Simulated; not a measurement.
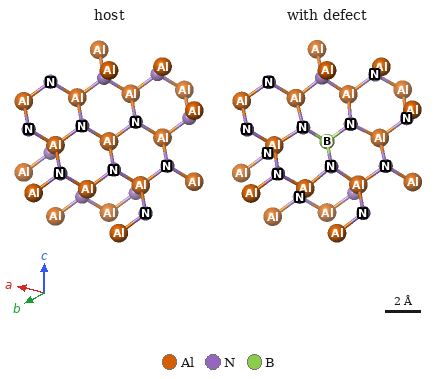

Left: perfect AlN. Right: the same region with one point defect, after relaxing the atoms in a supercell of 32 sites. Style: ball-and-stick. Shown: the atoms within 5.4 Å of one point, in a slice 3.4 Å thick across the line of sight, from a free direction.

These are results of DFT PBE, scalar-relativistic, plane waves, PAW, not measurements. Set-up: plane-wave cutoff 420 eV; k-point mesh 2 × 2 × 2; occupations gaussian; smearing width 0.01 eV; mesh shifted by (0.5, 0.5, 0.5); no spin polarisation. The cell is small and the k-mesh coarse, so the numbers are rough. The axes drawn are those of the host's conventional cell.

> Which defect is it?

An aluminium atom is replaced by boron.

The charge state of the cell is 0.

> How does the lattice respond?

In the host the Al atom has 4 N at 1.91 Å; the B atom ends with 4 N at 1.69 Å. Of the host's atoms, a nitrogen atom moves furthest from its site, by 0.22 Å.

Wall time of the runs with 32 atoms in the input, where recorded: PBE single point, 1.1 s on 4 threads of AMD EPYC 9R45 (Zen 5); PBE relaxation, 12 s on 4 threads of Intel Xeon 6975P-C (Granite Rapids). This isn't a like-for-like benchmark. The machines were shared, so the times are rough. The program was a development build.
